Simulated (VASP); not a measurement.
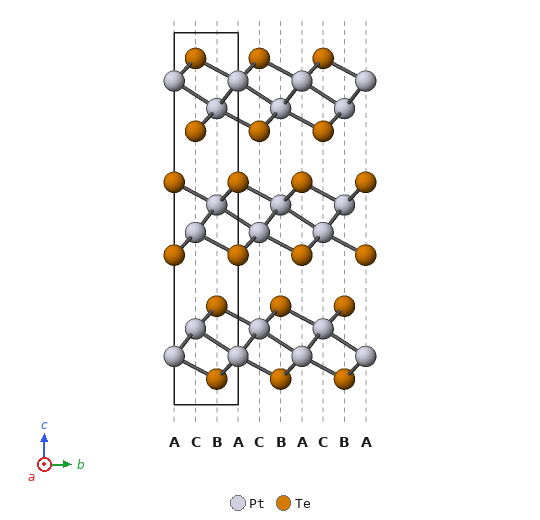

Projection along an edge of the hexagonal mesh, stacking direction c upwards. The dashed lines mark the three columns A (0, 0), B (1/3, 2/3) and C (2/3, 1/3). The sequence starts with the first layer at or above the cell's origin.

The compound is TePt (space group R-3m, No. 166), taken as an entry of the Crystallography Open Database, as set up for an electronic-structure calculation.

Give the sequence of layers in one repeat, with element and column.

Te(B) – Pt(A) – Pt(C) – Te(B) – Te(A) – Pt(C) – Pt(B) – Te(A) – Te(C) – Pt(B) – Pt(A) – Te(C) (twelve layers in 19.98 Å).

The PBE single point behind this (4 atoms in its input) took 4.8 min of wall time on one MPI rank of Intel Xeon 6975P-C (Granite Rapids). Command: `mpirun -np 1 vasp_std > vasp.out`. The host was shared, so the time is rough.
